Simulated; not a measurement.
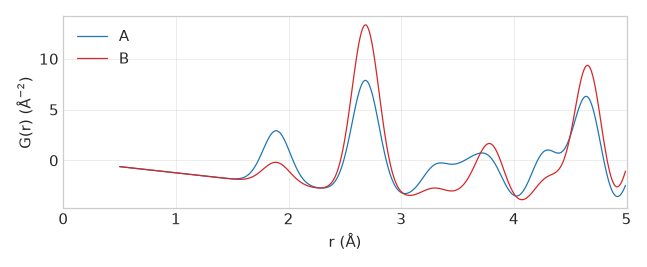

Two calculated pair distribution functions of the same structure of Fe₃N, one with X-ray weights (atomic numbers) and one with neutron weights (tabulated coherent scattering lengths, natural isotope mix where the element has one), both with peak width σ = 0.12 Å. Structure used: the input geometry of an electronic-structure calculation (not necessarily at equilibrium).

Tell the X-ray curve from the neutron curve.

Curve A is the neutron PDF and B the X-ray PDF. The weight that changes most is that of Fe–Fe (first at 2.68–2.70 Å): 0.84 for X-rays, 0.57 for neutrons.

Give the weight with which each partial g(r) enters the total (Faber–Ziman weights, summing to 1).

| pair | X-ray | neutron |
| --- | --- | --- |
| Fe–Fe | 0.84 | 0.57 |
| Fe–N | 0.15 | 0.37 |
| N–N | 0.01 | 0.06 |

Scattering lengths used: Fe 9.45 fm, N 9.36 fm.

The calculation behind this (8 atoms in its input) took 47 s of wall time on 2 threads (processor not recorded). The program was a development build.
